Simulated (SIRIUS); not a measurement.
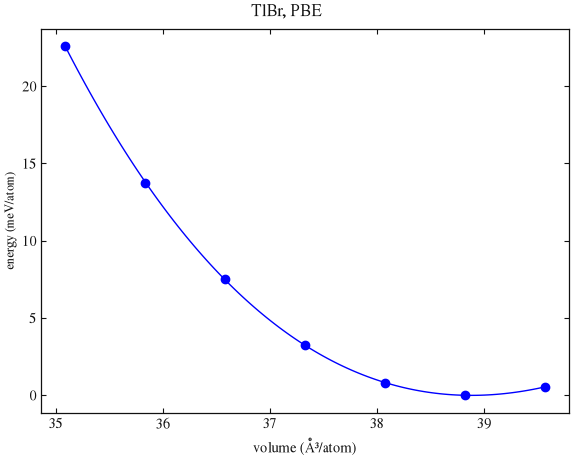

The plot gives the computed energy against volume for TlBr, space group Fm-3m (No. 225).

The given structure:
```
Tl Br
1.0
     0.00000    3.34204    3.34204
     3.34204    0.00000    3.34204
     3.34204    3.34204    0.00000
Tl Br
1 1
Direct
  0.00000 0.00000 0.00000
  0.50000 0.50000 0.50000
```

Computed with SIRIUS 7.12.0: all-electron LAPW DFT, no spin polarisation; energies at scaled volumes of the given cell, shape and fractions fixed, counted from the fit's minimum, third-order Birch-Murnaghan fit. Level: PBE.

- k mesh: 7×7×7
- occupations: Fermi–Dirac
- smearing width: 0.05 eV
- potentials: all electron FP LAPW
- program settings: basis apw+lo standard, gk cutoff 3.5 1/bohr, pw cutoff 20 1/bohr

Give the fitted equation-of-state parameters.

A third-order Birch–Murnaghan fit gives V0 = 38.88 Å³/atom, B0 = 15.1 GPa.

Note: spin-orbit coupling left out, heavy elements.

A run of the PBE equation of state behind this (2 atoms in its input) took 10 min (wall time) on one thread of Arm Neoverse V2. The host was shared with other jobs, which can slow a run.
